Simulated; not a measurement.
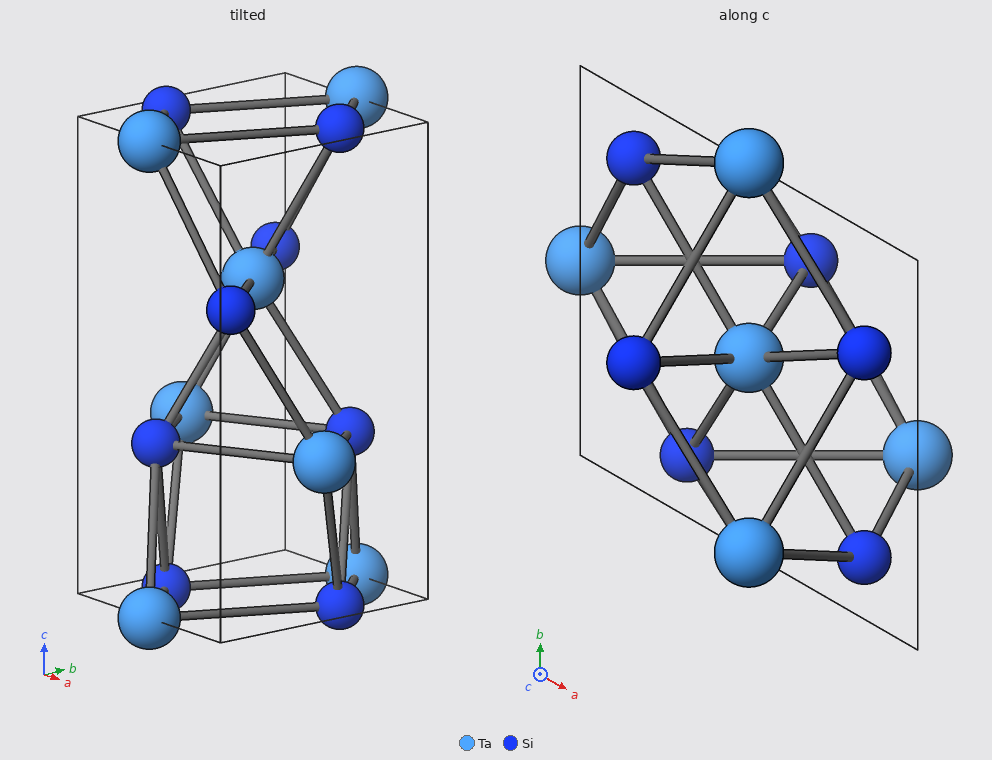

We look at a ball-and-stick model of the crystal slightly off an axis and along the c axis. Lines trace the edges of the conventional unit cell. Cell: a = 4.78 Å, b = 4.78 Å, c = 6.55 Å, α = 90.00°, β = 90.00°, γ = 120.00°.

The structure comes from a structure as deposited in the Crystallography Open Database. Earlier steps of the study, as a rule a relaxation of our own, may have changed the cell and positions, so they can lie some per cent off the listed ones. An electronic-structure calculation with the program was run on it.

### What structure is drawn here?

Composition: TaSi2. The lattice is primitive hexagonal and the space group P6_422 (No. 181). In the cell are 3 Ta, 6 Si, which makes 3 formula units. Counting atoms within bonding range gives coordination numbers of Ta 10 and Si 8. Not all metal-metal contacts are counted.

Results below were computed with DFT r2SCAN, scalar-relativistic, plane waves, PAW; the settings were 500 eV cutoff, k-point mesh 12×12×6, Gaussian smearing of 0.1 eV, no spin polarisation.

### How large a gap does the method give, if there is one?

A metal: bands cross the Fermi level.

### What are the atomic charges by Bader's partition?

Ta +0.95 e; Si -0.48 e.

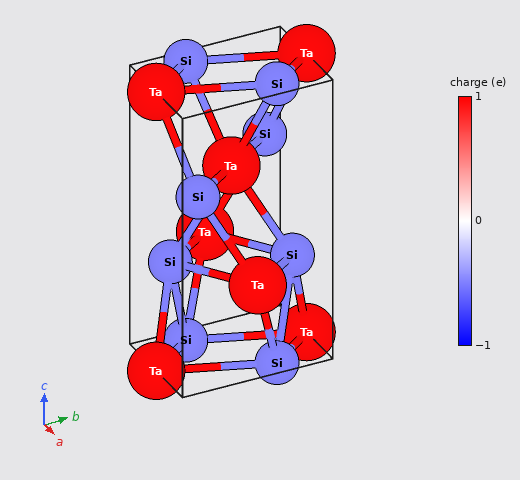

The atoms coloured by those charges. The run's cell of 9 atoms is drawn.

### Can this geometry be taken as optimised?

Yes. All forces vanish to within 0.01 eV/Å. The pressure is 0.0 GPa, close to zero.

Time and hardware: the r2SCAN single point behind this (9 atoms in its input) needed 88 s (wall time) on 2 threads of AMD EPYC 9R45 (Zen 5), with a peak memory of 1.4 GiB. The command was `dft run input.yaml --threads 2 --pin off --max-ram 5120MiB --backend cpu --events-out ev --progress --plain --runs-dir out`. The host was shared, so the time is rough. The program was a development build.
